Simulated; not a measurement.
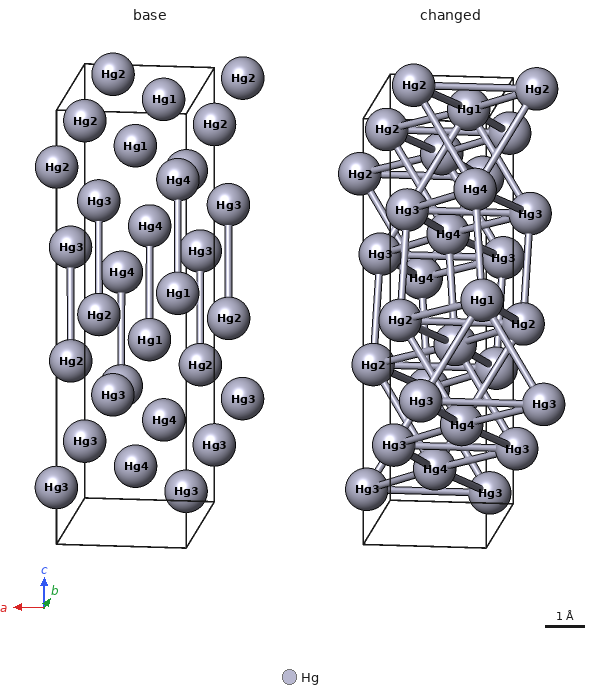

Left: a symmetric starting cell of Hg. Right: the same structure after one change, at the same scale. A ball-and-stick model of the conventional cell (2 times the calculation's cell), repeated 1 × 2 × 1 with one cell outlined, seen from a free direction. Lengths and directions refer to the drawn axes.

The calculation used DFT PBEsol, scalar-relativistic, plane waves, PAW. Set-up: plane-wave cutoff 420 eV; k-point mesh 8 × 8 × 12; occupations gaussian; smearing width 0.1 eV; no spin polarisation.

Question: What distinguishes the right structure from the left one?

Answer: The cell is strained by −1.9 % along c, −4.5 % along b, −5.2 % along a (volume −11.2 %) and atoms are displaced by 0.09 Å relative to the cell: Hg2 0.09 Å roughly along +a. No relaxation follows. The starting cell wasn't computed here and needn't be at equilibrium, so the pressure needn't be due to the change alone.

Question: What does the change do?

Answer: The pressure is 0.3 GPa (not all of it need come from the change, since the unchanged cell can be under pressure at this level too). The principal stresses (compression positive) are 0.7 GPa along b, 0.4 GPa along c, −0.3 GPa along a. The largest forces, 0.076 eV/Å, act on Hg1, Hg2, Hg3 and Hg4; on Hg4 it points in a general direction near −a. The forces mostly point back along the displacements (cosine −0.89). Among the bonded contacts that change: Hg–Hg 3.238 → 2.994 to 3.184 Å, Hg–Hg 3.389 → 3.213 Å, Hg–Hg 3.016 → 2.942 Å, Hg–Hg 3.228 → 3.158 Å. The space group stays Cmce (No. 64).

The PBEsol single point behind this (4 atoms in its input) took 46 s on one thread (processor not recorded). Command: `dft run input.yaml --threads 1 --pin off --max-ram 1331MiB --backend cpu --events-out ev --progress --plain --runs-dir out`. The program was a development build.
